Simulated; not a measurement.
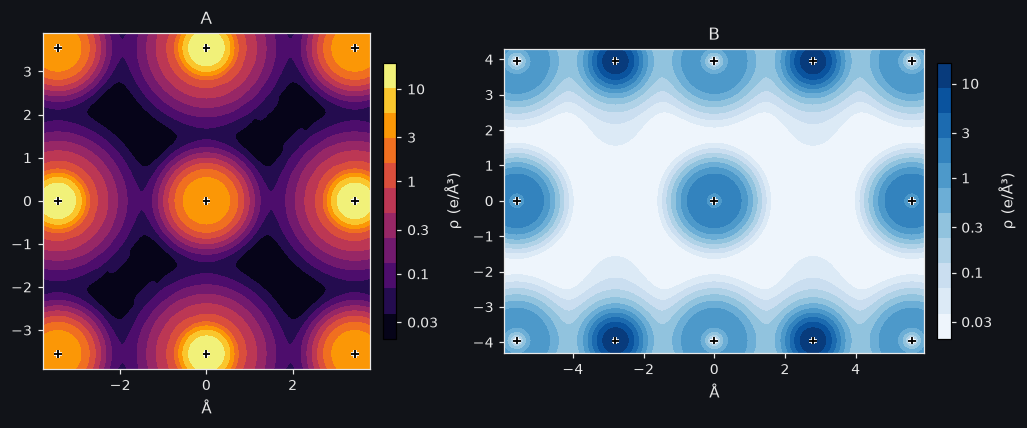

The valence charge density (pseudo) of 2 systems, each on a plane through atoms (crosses mark nuclei in the plane).

Level of theory: DFT, r2SCAN, plane waves, PAW.

System 1: KI, the (11̄0) plane of the conventional cell. Space group I4/mmm; started from the measured structure prototype, which need not be the ambient phase; changed on purpose from its base cell (uniaxial x strain -2.8%).

```
K I
1.0
     0.00000   -3.54457   -3.54457
     0.00000    3.54457   -3.54457
     6.89205    0.00000    0.00000
K I
2 2
Direct
  0.50000 0.50000 0.50000
  0.00000 0.00000 0.00000
  0.50000 0.50000 0.00000
  0.00000 0.00000 0.50000
```

System 2: RbSnBr3, the (101̄) plane of the conventional cell. Space group Pm-3m; started from the cubic perovskite prototype, which need not be the ambient phase; changed on purpose from its base cell (hydrostatic strain -4.0%); computed pressure about 3 GPa in this cell.

```yaml
crystal:
  lattice:
    - [5.58728, 0.00000, 0.00000]
    - [0.00000, 5.58728, 0.00000]
    - [0.00000, 0.00000, 5.58728]
  atoms:
    - { symbol: Rb, position: [0.00000, 0.00000, 0.00000] }
    - { symbol: Sn, position: [0.50000, 0.50000, 0.50000] }
    - { symbol: Br, position: [0.50000, 0.50000, 0.00000] }
    - { symbol: Br, position: [0.50000, 0.00000, 0.50000] }
    - { symbol: Br, position: [0.00000, 0.50000, 0.50000] }
```

Which map belongs to which system?

Panel A is system 1, KI: the plane holds K and I. K–I (3.45 Å): ρ at the midpoint is about 0.1 e/Å³, with its minimum of 0.07 e/Å³ about 1.5 Å from K. Panel B is system 2, RbSnBr3: the plane holds Rb, Sn and Br. Sn–Br (2.79 Å): the density is about 0.31 e/Å³ at the midpoint.

Cost: of two timed runs behind this (r2SCAN single point; inputs of 2 to 5 atoms), the shorter took 5.1 s of wall time and the longer 15 s, on 2 to 4 threads of Arm Neoverse N1. Launch command of the longer: `dft run input.yaml --threads 2 --pin off --max-ram 2211MiB --backend cpu --events-out ev --progress --plain --runs-dir out`. The hosts were shared with other jobs. The program was a development build.
